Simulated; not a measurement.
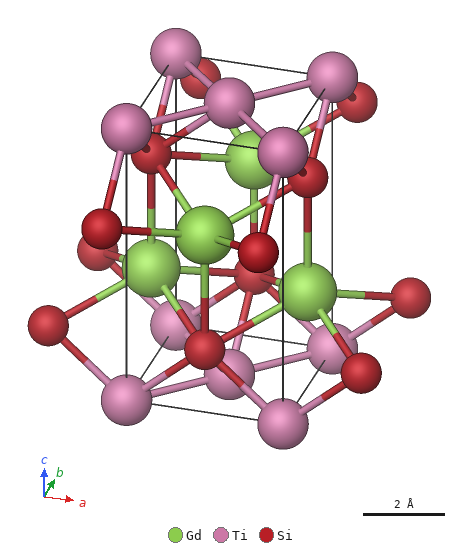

This is solid GdTiSi (built on the GdTiSi-type type). The picture is a ball-and-stick view of the cell of the calculation, seen from a free direction.

Theory: DFT PBE, scalar-relativistic, plane waves, PAW. (plane-wave cutoff 420 eV; k-point mesh 8 × 8 × 4; occupations gaussian; smearing width 0.05 eV; collinear spin)

Change: The cell is strained by +0.5 % along [1 1 0], −0.5 % along [1 −1 0], none along the third axis (volume 0.0 %), the atoms keeping their fractional coordinates. No relaxation follows.

Input
```yaml
crystal:
  lattice:
    - [4.0534458891, 0.0202672294, 0.0]
    - [0.0202672294, 4.0534458891, 0.0]
    - [0.0, 0.0, 7.6446344993]
  atoms:
    - { symbol: Gd, position: [0.5, 0.0, 0.6516751391], spin: 7.86 }
    - { symbol: Gd, position: [0.0, 0.5, 0.3483248609], spin: 7.86 }
    - { symbol: Ti, position: [0.0, 0.0, 0.0] }
    - { symbol: Ti, position: [0.5, 0.5, 0.0] }
    - { symbol: Si, position: [0.5, 0.0, 0.230555948] }
    - { symbol: Si, position: [0.0, 0.5, 0.769444052] }
basis:
  ecutwfc: 420
  ecutrho_ratio: 4
kpoints:
  mp_grid: { grid: [8, 8, 4] }
hamiltonian:
  xc: pbe
scf:
  occupations: { method: gaussian, width: 0.05 }
output:
  forces: true
  stress: true
  eigenvalues: true
  populations: true
magnetization:
  spin_polarized: true
```

Run as
```bash
dft run input.yaml --threads 4 --pin off --max-ram 8192MiB --backend cpu --events-out ev --progress --plain --runs-dir out
```

### Predict the response.

Among the bonded contacts that change: Ti–Ti 2.866 → 2.852 to 2.881 Å, Gd–Si 3.004 → 2.991 to 3.018 Å. The space group (tolerance 0.01 Å) goes from P4/nmm (No. 129) to Cmme (No. 67). The energy changes by less than 1 meV per atom. The pressure goes from 0.0 to 0.0 GPa. The principal stresses (compression positive) are 0.8 GPa along [1 −1 0], −0.8 GPa along [1 1 0], none along the third axis. The forces stay under 0.01 eV/Å. The absolute magnetisation per cell goes from 16.18 to 16.17 μB (net moment 14.21 and 14.22 μB). It is metallic before and after.

Wall times with 6 atoms in the input: PBE single point, 33 s; PBE cell relaxation, 99 s. They ran on 4 threads of Intel Xeon Platinum 8375C (Ice Lake). This isn't a like-for-like benchmark. The hosts were shared, so the times are rough. The program was a development build.
